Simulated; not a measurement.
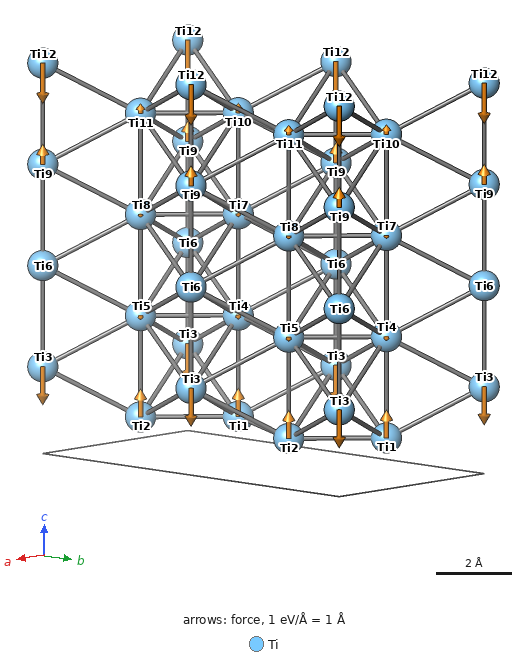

Starting geometry of a slab of composition Ti (cut from the P6/mmm phase) with the computed forces as orange arrows. A ball-and-stick model of the 1 × 2 repeat of the cell, outlined in the plane, without the vacuum, seen from a free direction.

Case: (0 0 1) slab, atoms relaxed. The slab is the (0 0 1) face of Ti.

Computed with an electronic-structure code, DFT PBEsol, scalar-relativistic, plane waves, PAW. Settings: plane-wave cutoff 420 eV; k-point mesh 9 × 9 × 1; occupations gaussian; smearing width 0.1 eV; no spin polarisation; dipole correction; atoms relaxed in a fixed cell; force threshold 0.02 eV/Å; at most 60 steps.

**Is this structure relaxed? If not, where do the atoms go?**

It isn't relaxed: the largest force vector, on Ti12, is 1.14 eV/Å. The final displacements follow the starting forces only in part (cosine between the two patterns 0.82). Ti12 moves most relative to the layer's centre: 0.16 Å along the normal (−c). The cell doesn't change. Some distances before and after: Ti9–Ti12 2.799 → 2.634 Å, Ti1–Ti4 2.799 → 2.661 Å, Ti1–Ti3 2.959 → 2.863 Å, Ti10–Ti12 2.959 → 2.900 Å. The energy falls by 0.253 eV per cell of the calculation in 4 geometry steps. Largest force component: 1.1 eV/Å at the start, 0.0041 eV/Å at the end.

Cost: the PBEsol relaxation behind this (12 atoms in its input) took 1.7 min of wall time on one thread of AMD EPYC 9R45 (Zen 5), with a peak memory of 0.88 GiB. Command: `dft run input.yaml --threads 1 --pin off --max-ram 2560MiB --backend cpu --events-out ev --progress --plain --runs-dir out`. The host was shared, and the program was a development build.
